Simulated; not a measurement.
# Geometry relaxation, with input and output: Al (part 2 of 2)

Continued. System: Al (slab, 8 atoms in the cell). Method: DFT PBEsol, scalar-relativistic, plane waves, PAW, no spin polarisation; cutoff 420 eV, 12×12×1 k-mesh, Gaussian smearing of 0.1 eV. The structure derives from a Materials Project entry. The input holds or restrains some coordinates. It belongs to a series of runs on one base structure; here: clean slab, lower half held.

Geometry of the input (Å; fractional positions):
```
2.8363  0.0000  0.0000
-1.4181  2.4563  0.0000
0.0000  0.0000  33.3138
Al 0.3333  0.6667  0.2551
Al 0.0000  0.0000  0.3251
Al 0.6667  0.3333  0.3951
Al 0.0000  0.0000  0.4650
Al 0.3333  0.6667  0.5350
Al 0.0000  0.0000  0.6049
Al 0.6667  0.3333  0.6749
Al 0.0000  0.0000  0.7449
```

```
WARN: The output density's exchange-correlation potential varies sharply where the density is thin. Do not read a vacuum level from v_tot or v_xc, or from such a field of the output density. On a cell that repeats whose density bears no net charge and no dipole along the vacuum's axis use v_es (v_loc + v_h of the components); under efield.dipole_correction with no amplitude use v_es + v_field, which holds any external_charges[].barrier, or the levels of the report's work_function block, which leave it out; under a non-zero efield.amplitude the vacuum is tilted and has no level; on a cell that repeats and bears such a dipole with no correction it is tilted too, and efield.dipole_correction with no amplitude gives each side of its ramp a level where efield: is served; in a cell that repeats whose density bears a net charge (total_charge, or a fill off its count) it is curved and has none; of a slab under crystal.periodic whose density bears no net charge use v_es, which has a level on each side, short of where the two are joined; of another it falls or rises all the way out and has none; of a slab beside external_charges read slab_vacuum_level instead, which it has where they leave it neutral. The grid or the basis barely resolves most such structure, and the values can differ between equally converged runs; as a rule a tighter scf.convergence.dr2_threshold does not remove it. Where the density itself ripples (under the LDA too) a higher basis.ecutwfc lessens it. The files hold the spikes' plane waves up to the density's cutoff. Files: v_tot_of_output_density and the like, and their columns of v_z.tsv (output.write_potential); v_xc_of_output_density and the like, and their columns of v_comp_z.tsv (output.write_potential_components). Measured: with its Gaussian average of σ = 0.25 Å subtracted twice, the exchange-correlation potential is over 0.1 eV at 38 of the grid points where the equally averaged density (valence and model cores) is under 1e-3 e/Å³, and 0.195 eV at the most among them, at an averaged density of 1.1e-8 e/Å³. The input density's (outcome.potential() and, of a run that writes arrays, v_tot and v_xc) is over 0.1 eV, so measured, at 4 points of its own thin density, 0.135 eV at the most. See output.write_potential in the manual, Limitations
SCF converged after 7 iterations
Free energy (F): -4195.486095 eV
Harris-Foulkes:  -4195.486095 eV  (|F-HF|=1.68e-10)
Internal energy: -4195.475869 eV  (E = F + TS)
E sigma→0 (E₀):  -4195.480982 eV
Entropy (-TS):   -0.010226 eV (-1.278 meV/atom)
Fermi energy:    2.650525 eV
Dipole field:    D = 0.001119 V/Å  (p = 0.001435 e·Å, saw-weighted, corrected)
Work function:   Φ+ = 4.1908 eV   Φ− = 4.2281 eV
Levels:          The Fermi level and band energies are counted from a zero that moves with the ramp; work functions are not
--- Per-component energies (eV) ---
  E_band       = -38.323679
  E_kinetic    = 180.347120
  E_local      = -7971.248051  (includes V_loc(G=0)·N_el)
  E_nonlocal   = 83.781627
  E_hartree    = 3964.408094
  E_xc         = -313.597287
  E_vxc        = -231.081754  (∫ρ·V_xc dr)
  E_paw        = -3637.671722  (= ΣΔE_a)
  E_vpaw       = -28.938812  (= ΣTr[D̂ρ^β])
  E_aug_tail   = -0.000020  (compensation charges beyond the density's cutoff)
  E_efield     = 0.000001  (sawtooth field / dipole correction)
  E_vefield    = -0.000096  (∫n·V_field dr)
  E_ewald      = 3498.351258
  E_core_change = 0.153112  (= ΣΔE_core)
  E_smearing   = -0.010226  (= −TS)
  E_closure    = 0.000000  (closes the sum)
  Σ components = -4195.486095   (vs F -4195.486095, Δ=0.00e0)
--- Forces (eV/Å), atoms counted from 1 ---
  atom   1  Al    -0.00000000     0.00000000    -0.04382551
  atom   2  Al     0.00000000    -0.00000000     0.01887576
  atom   3  Al     0.00000000    -0.00000000     0.01225508
  atom   4  Al    -0.00000000    -0.00000000     0.00969458
  atom   5  Al    -0.00000000     0.00000000     0.00182332
  atom   6  Al     0.00000000     0.00000000    -0.00053808
  atom   7  Al     0.00000000    -0.00000000    -0.00073875
  atom   8  Al     0.00000000     0.00000000     0.00245472
  max |Σ_I F_I| component: 1.12e-6 eV/Å
--- Band table (eV; the first three rows and the last of 19) ---
  k-point 0: bands = ["-8.3884", "-8.0850", "-7.6191", "-6.9480", "-6.1308", "-5.1287", "-3.9701", "-2.6100", "-1.2868", "0.3300", "1.9562", "3.6189", "5.1574", "6.3005", "6.7309", "7.6726", "7.6848", "9.3400", "9.3839", "11.4054"]
  k-point 1: bands = ["-8.2184", "-7.9153", "-7.4499", "-6.7795", "-5.9631", "-4.9619", "-3.8042", "-2.4440", "-1.1277", "0.4894", "2.1135", "3.7736", "5.3116", "6.4602", "6.8982", "7.8270", "7.8458", "9.4821", "9.5175", "11.0253"]
  k-point 2: bands = ["-7.7096", "-7.4074", "-6.9435", "-6.2751", "-5.4612", "-4.4630", "-3.3083", "-1.9486", "-0.6510", "0.9645", "2.5792", "4.2252", "5.7495", "6.8959", "7.3756", "7.8630", "8.0657", "8.3543", "8.3962", "8.6284"]
  k-point 18: bands = ["-0.5628", "-0.4327", "-0.4319", "-0.2914", "-0.1659", "-0.1432", "0.0847", "0.2435", "0.2704", "0.6625", "0.7874", "0.9279", "1.7308", "1.8290", "2.1043", "2.3634", "2.8539", "2.9117", "3.9841", "3.9995"]
--- Relaxed structure (3 steps of the walk, 3 accepted, 0 SCFs on fresh bases) ---
  F+E_penalty+E_count = -4195.48609457 eV   max|allowed force component| = 2.455e-3 eV/Å
  atoms:
    - { symbol: Al, position: [0.33333333333333337, 0.6666666666666669, 0.2551498122] }
    - { symbol: Al, position: [0.0, 0.0, 0.3251070086999999] }
    - { symbol: Al, position: [0.6666666666666667, 0.33333333333333337, 0.39506420519999996] }
    - { symbol: Al, position: [0.0, 0.0, 0.4650214017] }
    - { symbol: Al, position: [0.33333333333333337, 0.6666666666666669, 0.5344233956169919] }
    - { symbol: Al, position: [2.6211040345476955e-33, 6.690811183250346e-33, 0.6046837207494498] }
    - { symbol: Al, position: [0.6666666666666667, 0.33333333333333337, 0.6750222222632549] }
    - { symbol: Al, position: [8.36351397906293e-33, 1.672702795812586e-32, 0.7464031072520578] }
```

## Trajectory as extended XYZ (Å, eV, eV/Å), 3 frames, from step=1 to step=3
```
8
Lattice="2.8363 0.0000 0.0000 -1.4181 2.4563 0.0000 0.0000 0.0000 33.3138" Properties=species:S:1:pos:R:3:forces:R:3 step=1 energy=-4195.48238
Al    0.0000    1.6375    8.5000    0.0000   0.0000  -0.0465
Al    0.0000    0.0000   10.8305    0.0000   0.0000   0.0177
Al    1.4181    0.8188   13.1611    0.0000   0.0000   0.0090
Al    0.0000    0.0000   15.4916    0.0000   0.0000   0.0681
Al    0.0000    1.6375   17.8221    0.0000   0.0000  -0.0796
Al    0.0000    0.0000   20.1527    0.0000   0.0000   0.0043
Al    1.4181    0.8188   22.4832    0.0000   0.0000  -0.0965
Al    0.0000    0.0000   24.8138    0.0000   0.0000   0.1236
8
Lattice="2.8363 0.0000 0.0000 -1.4181 2.4563 0.0000 0.0000 0.0000 33.3138" Properties=species:S:1:pos:R:3:forces:R:3 step=2 energy=-4195.48589
Al    0.0000    1.6375    8.5000    0.0000   0.0000  -0.0432
Al    0.0000    0.0000   10.8305    0.0000   0.0000   0.0185
Al    1.4181    0.8188   13.1611    0.0000   0.0000   0.0133
Al    0.0000    0.0000   15.4916    0.0000   0.0000  -0.0089
Al    0.0000    1.6375   17.7974    0.0000   0.0000   0.0283
Al    0.0000    0.0000   20.1412    0.0000   0.0000  -0.0162
Al    1.4181    0.8188   22.4823    0.0000   0.0000   0.0322
Al    0.0000    0.0000   24.8710    0.0000   0.0000  -0.0241
8
Lattice="2.8363 0.0000 0.0000 -1.4181 2.4563 0.0000 0.0000 0.0000 33.3138" Properties=species:S:1:pos:R:3:forces:R:3 step=3 energy=-4195.48610
Al    0.0000    1.6375    8.5000    0.0000   0.0000  -0.0438
Al    0.0000    0.0000   10.8305    0.0000   0.0000   0.0189
Al    1.4181    0.8188   13.1611    0.0000   0.0000   0.0123
Al    0.0000    0.0000   15.4916    0.0000   0.0000   0.0097
Al    0.0000    1.6375   17.8037    0.0000   0.0000   0.0018
Al    0.0000    0.0000   20.1443    0.0000   0.0000  -0.0005
Al    1.4181    0.8188   22.4875    0.0000   0.0000  -0.0007
Al    0.0000    0.0000   24.8655    0.0000   0.0000   0.0025
```

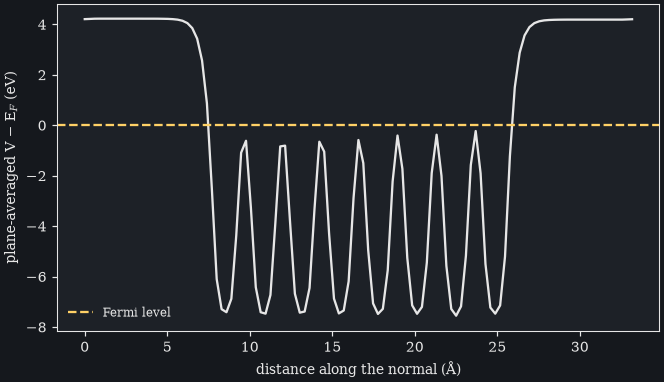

Plane average of the electrostatic potential energy of an electron across the cell, from the Fermi level. The vacuum level lies 4.19 eV above the Fermi level on the upper side and 4.23 eV on the lower.

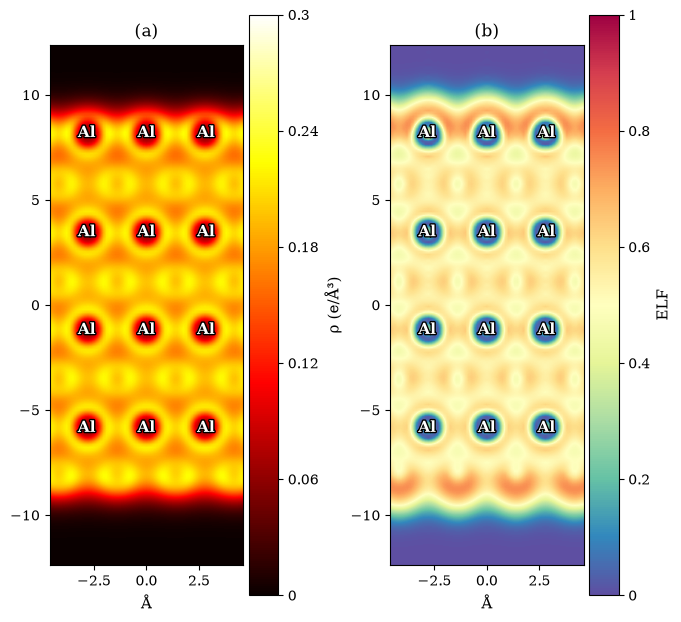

(a) valence charge density (pseudo); (b) electron localisation function on the (010) plane of the calculation cell, a cut from vacuum to vacuum. Atoms in the plane: Al. The density dies away to nearly zero in the vacuum. The fields are those of the smooth PAW valence density.

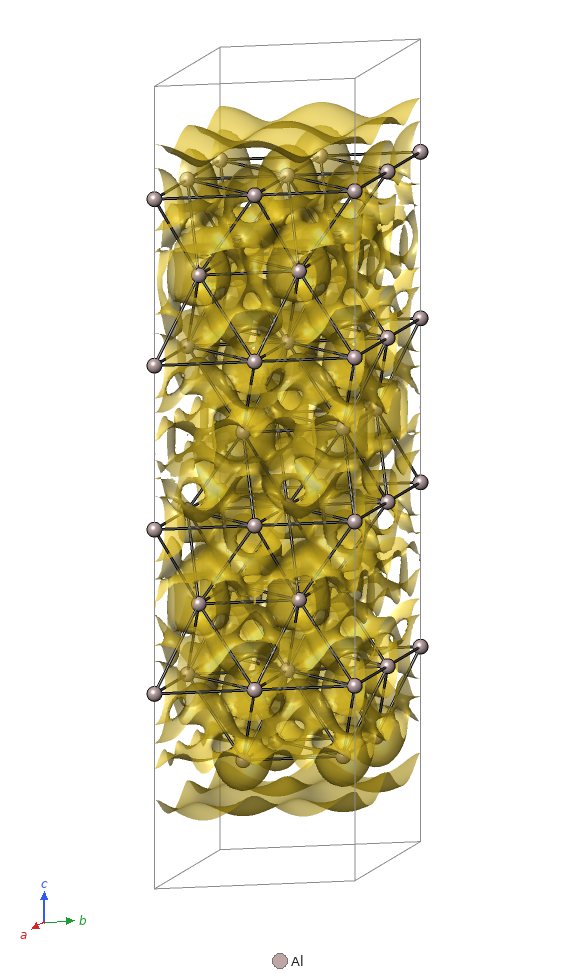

Isosurface of the electron localisation function at 0.55 (yellow), seen slightly off an axis. Core shells and regions of very low density are left out. Sticks mark near contacts. The ELF exceeds this value in sheets that run through the cell in two directions, counted in one cell of 8 atoms. Profiles from the grid: Al–Al (2.83 Å): the ELF peaks at about 0.65 between the atoms.

## Results in brief

```csv
quantity,value
outcome,converged under the restraints of the input
electrons treated,24
free energy,−4195.4861 eV
"work function, top face",4.19 eV
"work function, bottom face",4.23 eV
Fermi energy,2.651 eV
gap on the k-point mesh,none (metallic)
final volume,232.09 Å³
work function (upper face),4.19 eV
"largest force (length of the vector) at the end, held atoms and coordinates included",0.044 eV/Å
hardware,"2 threads of Intel Xeon @ 2.70GHz, 189 GiB of memory available, shared host"
wall time,24 s (CPU time 46 s)
peak memory,0.47 GiB
```

## Remarks

The program warns: the exchange-correlation potential is rough where the density is thin.
